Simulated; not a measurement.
System: Ba2SrTeO6.

Input

```
crystal:
  lattice:
    - [3.0944710173, 1.7865936749, 4.9666109846]
    - [-3.0944710173, 1.7865936749, 4.9666109846]
    - [0.0, -3.5731873497, 4.9666109846]
  atoms:
    - { symbol: Ba, position: [0.25206, 0.25206, 0.25206] }
    - { symbol: Ba, position: [0.74794, 0.74794, 0.74794] }
    - { symbol: Sr, position: [0.0, 0.0, 0.0] }
    - { symbol: Te, position: [0.5, 0.5, 0.5] }
    - { symbol: O, position: [0.328441, 0.717506, 0.22634] }
    - { symbol: O, position: [0.717506, 0.22634, 0.328441] }
    - { symbol: O, position: [0.22634, 0.328441, 0.717506] }
    - { symbol: O, position: [0.671559, 0.282494, 0.77366] }
    - { symbol: O, position: [0.77366, 0.671559, 0.282494] }
    - { symbol: O, position: [0.282494, 0.77366, 0.671559] }
basis:
  ecutwfc: 420
kpoints:
  mp_grid: { grid: [6, 6, 6] }
hamiltonian:
  xc: pbesol
scf:
  occupations: { method: gaussian, width: 0.02 }
output:
  forces: true
  stress: true
  eigenvalues: true
  write_density: true
  write_potential: true
  elf: true
  volumetric_format: npy
relax:
  adjacent_minimum: "off"
  f_tol: 0.005
  max_steps: 80
  cell: { stress_tol: 0.05 }
```

Launched as:

```sh
dft run input.yaml --threads 2 --pin off --max-ram 5120MiB --backend cpu --events-out ev --progress --plain --runs-dir out
```

Below, planes, directions and counts refer to the conventional cell (a = 6.09 Å, b = 6.09 Å, c = 14.61 Å, α = 90.00°, β = 90.00°, γ = 120.00°).

The fields are those of the relaxed geometry.

Space group R-3; a cell that goes back to a database of computed crystals (as listed there, or changed since), not necessarily the ambient phase.

Computed with DFT PBEsol, scalar-relativistic, plane waves, PAW.

Q: What will maps of the valence pseudo-density and electron localisation function show?

A: Te–O (1.94 Å): ρ is about 0.94 e/Å³ halfway; the ELF peaks at about 0.75 in the valence shell of O, 0.6 Å from its nucleus, and is about 0.45 at the midpoint.

Q: Does the calculation make it a metal, or give it a gap?

A: It is gapped, with a Kohn–Sham gap of 3.5 eV at the computed k-points, an upper bound to the gap of this method.

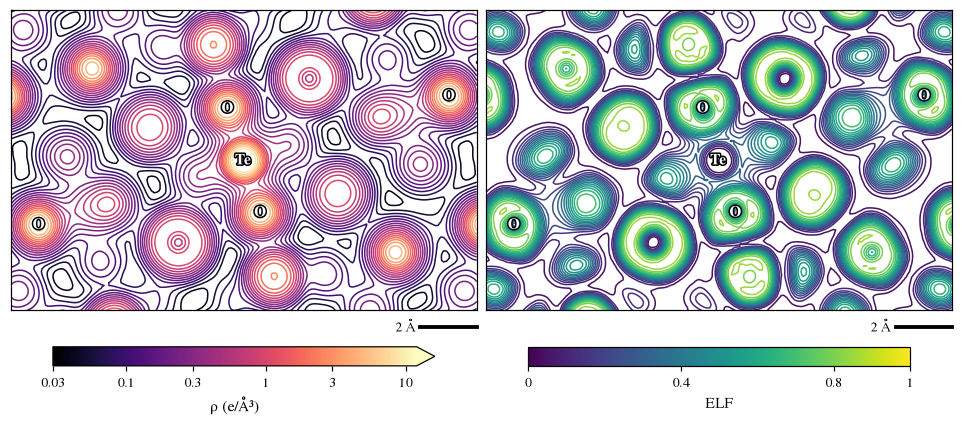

Computed valence pseudo-density and electron localisation function on the (111) plane of the conventional cell, in this order. Atoms just off the plane (Ba, 0.3 Å away, Sr, 0.5 Å away and O, 0.3 Å away) can leave unmarked features too.

In a PAW calculation such maps are meaningful between the atoms, not at the nuclei.

The PBEsol cell relaxation behind this (10 atoms in its input) took 2.2 min on 2 threads of Arm Neoverse V1, with a peak memory of 0.66 GiB. The host was shared with other jobs. The program was a development build.
